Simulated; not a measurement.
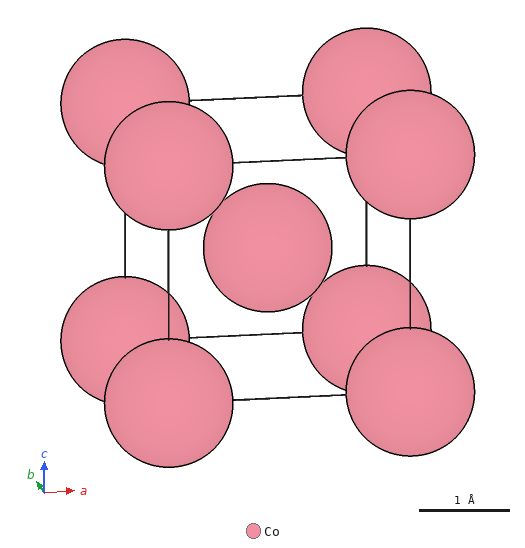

The figure gives a spheres-only picture of the atoms, viewed slightly off an axis. One conventional unit cell is framed, with atoms on its boundary repeated. Cell: a = 2.752 Å, b = 2.752 Å, c = 2.752 Å, α = 90.00°, β = 90.00°, γ = 90.00°.

Summary of the structure:

The element is cobalt. The symmetry is that of Im-3m (No. 229), on a body-centred cubic lattice. The arrangement is known as body-centred cubic (W type). The cell holds two atoms. Co is linked to eight Co in a cubic arrangement at about 2.4 Å. Some metal-metal contacts may not be counted.

Origin of the cell: a structure listed in the Materials Project. The cell was then strained or its atoms displaced on purpose. The program was used for an electronic-structure calculation on it.

At this level of theory the cell isn't at rest (compressed, at 15 GPa), so its distances can differ from those at equilibrium, the more so the softer the solid.

The PBE single point behind this needed 10 s (wall time) on one thread of Intel Xeon Platinum 8488C (Sapphire Rapids). The host was shared with other jobs. The program was a development build.
